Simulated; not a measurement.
This input was run:

```
crystal:
  lattice:
    - [5.5140853216, 0.0, 0.0]
    - [-1.8380284405, 5.1987294973, 0.0]
    - [0.0, 0.0, 23.056731812]
  atoms:
    - { symbol: W, position: [0.25, 0.25, 0.3469702499] }
    - { symbol: W, position: [0.25, 0.75, 0.3469702499] }
    - { symbol: W, position: [0.75, 0.25, 0.3469702499] }
    - { symbol: W, position: [0.75, 0.75, 0.3469702499] }
    - { symbol: W, position: [0.4983423806, 0.5049307802, 0.4422918846] }
    - { symbol: W, position: [0.5065135782, 0.0036431707, 0.4401429702] }
    - { symbol: W, position: [0.0009449933, 0.5041495472, 0.4411923807] }
    - { symbol: W, position: [0.0037058587, -0.0026715165, 0.442037811] }
    - { symbol: W, position: [0.7419120154, 0.7561805017, 0.5363970856] }
    - { symbol: W, position: [0.7561037167, 0.2465158735, 0.5352834906] }
    - { symbol: W, position: [0.2663800855, 0.757307347, 0.5479199257] }
    - { symbol: W, position: [0.2393666993, 0.2427842226, 0.5327951692] }
basis:
  ecutwfc: 420
kpoints:
  mp_grid: { grid: [4, 4, 1] }
hamiltonian:
  xc: pbe
scf:
  occupations: { method: gaussian, width: 0.1 }
output:
  forces: true
  eigenvalues: true
  write_density: true
  volumetric_format: npy
efield:
  axis: 3
  dipole_correction: true
  ramp_width: 0.04
```

Launched with:
```bash
dft run input.yaml --threads 4 --pin off --max-ram 10240MiB --backend cpu --events-out ev --progress --plain --runs-dir out
```

What does the potential across the slab give for the work function?

The work function is 4.80 eV on the top face and 4.81 eV on the bottom face. The two vacuum levels nearly agree, so the slab has next to no dipole along its normal. The outermost atoms are 4.6 Å apart, which leaves 18.4 Å of vacuum in a cell 23.1 Å high.

The atoms aren't at rest in this cell (largest force 2.4 eV/Å), so the relaxed material can differ. Spin-orbit coupling is left out, which matters for W.

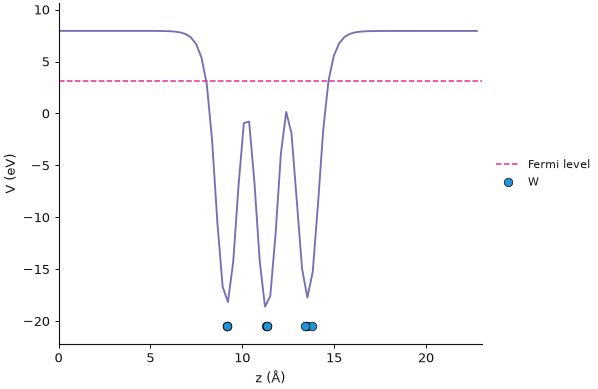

Plane-averaged electrostatic potential energy of an electron across the slab; circles at the bottom mark the heights of the atoms.

The PBE single point behind this (12 atoms in its input) took 6 s of wall time on 4 threads of AMD EPYC 9R45 (Zen 5), with a peak memory of 1.7 GiB. The host was shared with other jobs. The program was a development build.
